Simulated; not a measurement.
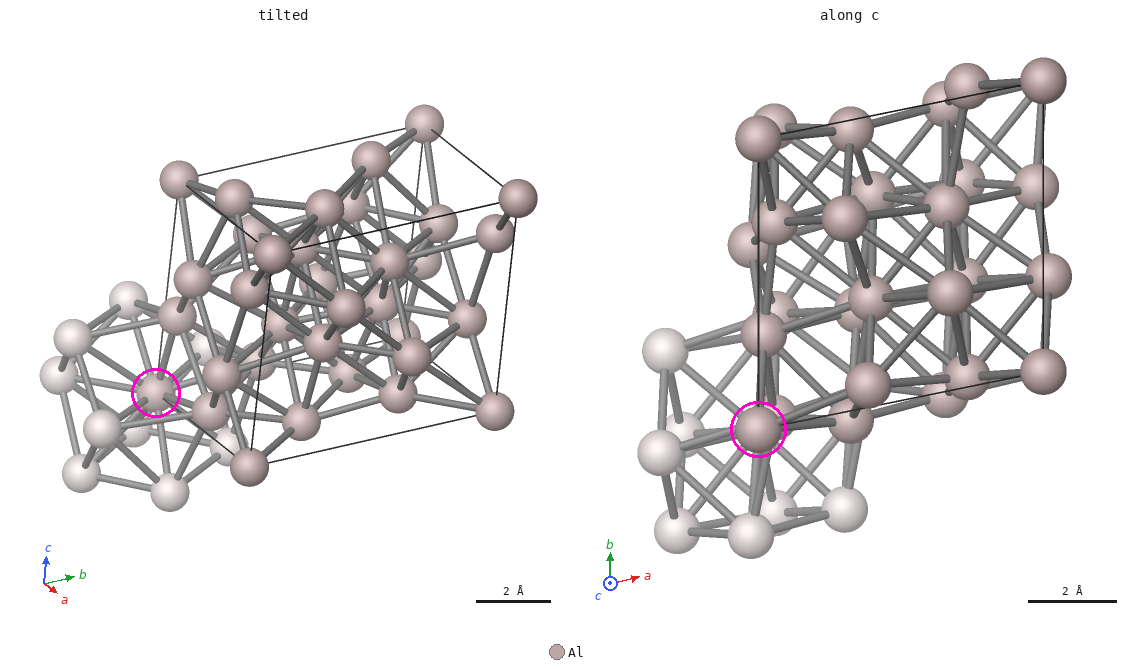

Shown here is a ball-and-stick view of the crystal, taken slightly off an axis and along the c axis. The unit cell is drawn as a box. The neighbours of the ringed atom that lie outside the box are added in fainter colours.

Lattice: a = 6.89 Å, b = 6.89 Å, c = 6.89 Å, α = 75.56°, β = 75.56°, γ = 75.56°.

The composition is Al.

> From which higher-symmetry structure does this one deviate slightly?

It is a distorted form of a primitive hexagonal structure, space group P6_3/mmc (No. 194) within 0.60 Å: hexagonal close-packed (Mg type).

> Identify the circled atom and its coordination.

It is an aluminium atom, bonded to twelve Al in a distorted anticuboctahedral arrangement at about 2.7 to 3.0 Å.

The structure was taken from a structure listed in the Materials Project. Later steps of the study changed the cell or its atoms. It was run through an electronic-structure code as a DFT input.

At this level of theory the cell isn't at rest (force components up to 1.0 eV/Å), so its distances can differ from those at equilibrium, the more so the softer the solid.

The PBEsol single point behind this (18 atoms in its input) took 46 s (wall time) on 4 threads of Arm Neoverse V1, with a peak memory of 1.4 GiB. Command: `dft run input.yaml --threads 4 --pin off --max-ram 9216MiB --backend cpu --events-out ev --progress --plain --runs-dir out`. The host was shared, so the time is rough. The program was a development build.
